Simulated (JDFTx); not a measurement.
## Energy of Ni along an even scaling of the cell

System: Ni (1 atom in the cell).
Method: Kohn-Sham DFT of a periodic cell, PBE, PseudoDojo-SR-PBE-0.5-standard, spin-polarised (JDFTx 1.7.0 (patched build)).

The 7 runs differ only in the geometry, by an even scaling of the cell at fixed fractional positions. The structure derives from a Materials Project entry.

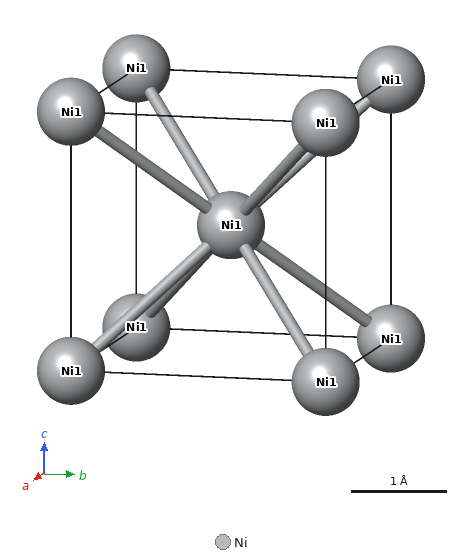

Figure 1. The structure of run 4 (ball-and-stick view of the cell 2 times as large as that of the calculation, set on its symmetry axes, seen slightly off an axis; atoms are numbered from 1 in the order of the input).

## Input of run 4
```
lattice \
   -2.6148432727     2.6148432727     2.6148432727 \
    2.6148432727    -2.6148432727     2.6148432727 \
    2.6148432727     2.6148432727    -2.6148432727
coords-type Lattice
ion Ni     0.0000000000     0.0000000000     0.0000000000 1

ion-species pseudo/Ni.upf
elec-cutoff 49
elec-ex-corr gga-PBE
kpoint-folding 13 13 13
elec-smearing Fermi 0.0018374661
elec-n-bands 15
spintype z-spin
initial-magnetic-moments Ni 1
elec-initial-magnetization 1 no
electronic-SCF nIterations 100 energyDiffThreshold 1e-08
electronic-minimize nIterations 30 energyDiffThreshold 1e-7
forces-output-coords Cartesian

dump-name run.$VAR
dump End Ecomponents EigStats BandEigs Kpoints Forces Stress
```

Command:
```bash
jdftx -c 4 -i Ni.in -o Ni.out
```

Lattice vectors (Å) and fractional positions of run 4:
```
  -1.383715    1.383715    1.383715
   1.383715   -1.383715    1.383715
   1.383715    1.383715   -1.383715
Ni  0.000000  0.000000  0.000000
```

Run 6 differs from it as follows:
```diff
-   -2.6148432727     2.6148432727     2.6148432727 \
-    2.6148432727    -2.6148432727     2.6148432727 \
-    2.6148432727     2.6148432727    -2.6148432727
+   -2.6492530512     2.6492530512     2.6492530512 \
+    2.6492530512    -2.6492530512     2.6492530512 \
+    2.6492530512     2.6492530512    -2.6492530512
```

## Results, with one run withheld

```tsv
run	volume per atom (Å³)	free energy per atom, from the lowest run given (meV)	pressure (GPa)
1	9.962	70.28	24.28
2	10.174	42.14	18.24
3	10.385	21.55	12.83
4	10.597	7.72	7.97
5	10.809	0.00	3.63
6	11.021	?	?
7	11.233	0.13	−3.62
```

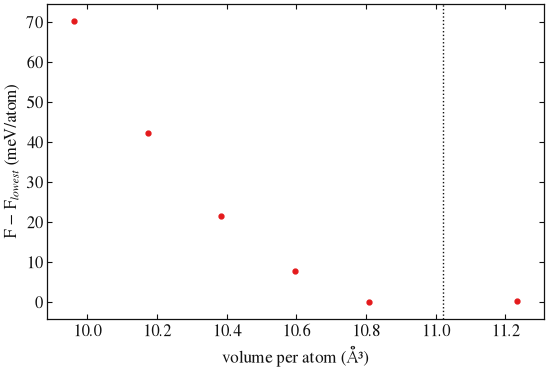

Figure 2. Free energy per atom of the runs given; the dotted line marks run 6.

Fit the runs given and predict run 6.

A cubic polynomial in V^(−2/3) (the Birch–Murnaghan form), fitted to the 6 runs given, misses them by at most 0.04 meV per atom. With x = V^(−2/3) − 0.20838 Å⁻², it reads F = 12.477 + 4695.8 x + 3.7568e+05 x² + 7.1355e+05 x³ (meV per atom). At run 6 it gives −2.37 meV per atom, and the run itself gives −2.33. The slope of the fit gives a pressure −dF/dV of −0.13 GPa there, and the run prints −0.21 GPa. The two needn't agree exactly: the fit is approximate, and the printed stress is taken on a finite basis. The fit has its minimum at 11.013 Å³ per atom, where V d²F/dV² gives 191 GPa: the bulk modulus at this level, since symmetry fixes the shape and the positions.

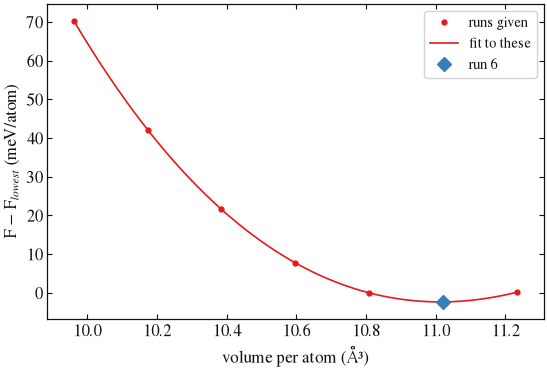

Figure 3. The fit and the withheld run.

## Some lines of the output (run 6)
```
[...]
unit cell volume = 74.3756
     Etot =     -164.1417809122920630
        F =     -164.1423372463902695
	HOMO-LUMO gap: +0.000909
	Optical gap  : +0.003799 at state 165 ( [ +0.384615 +0.461538 -0.461538 ] spin -1 )
```

Run times: 7 timed runs behind this (PBE equation of state) took 77 to 85 s of wall time each (median 81 s), on 4 threads of Arm Neoverse N1. The hosts were shared with other jobs, which can slow a run.
